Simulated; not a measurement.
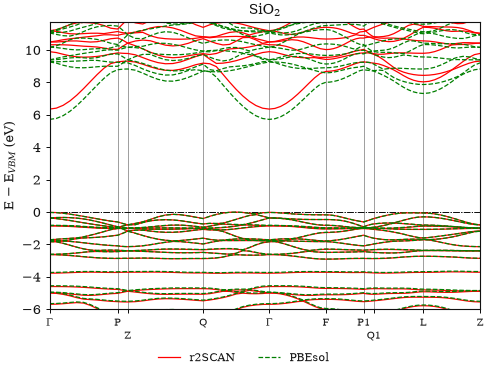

Band structures of SiO₂, space group R32 (No. 155), 9 atoms in the primitive cell (a = 7.951 Å, c = 7.850 Å (hexagonal axes)), by two methods on the same cell. Each is counted from its own valence-band top.

Question: How do the methods compare?

Answer: r2SCAN gives a gap of 6.36 eV along the path and PBEsol gives a gap of 5.72 eV along the path. Over the top 3 filled bands the two differ by under 0.01 eV on average.

Settings. r2SCAN: built-in PAW, no spin polarisation, no spin-orbit coupling, 5×5×5 k mesh, 500 eV cutoff, Fermi-Dirac smearing of 0.05 eV. PBEsol: built-in PAW, no spin polarisation, no spin-orbit coupling, 5×5×5 k mesh, 420 eV cutoff, Fermi-Dirac smearing of 0.05 eV.

In reduced coordinates of the cell that was run, P is (0.442, −0.558, 0.442), Z is (0.5, −0.5, 0.5), Q is (0.383, 0.383, 0.383), F is (0.5, −0.5, 0), P1 is (0.558, −0.442, −0.442), Q1 is (0.617, −0.383, −0.383) and L is (0.5, 0, 0). Bands are joined in order of energy. The PAW data sets were made with another functional. LDA, GGA and most meta-GGA functionals understate gaps. The usual form of SiO2 is α-quartz.

Wall-clock times with 9 atoms in the input: PBEsol band structure, 23 s; r2SCAN band structure, 42 s. They ran on 4 threads of Arm Neoverse N1. The times give a sense of scale, and aren't a controlled comparison. The hosts were shared, so the times are rough. The program was a development build.
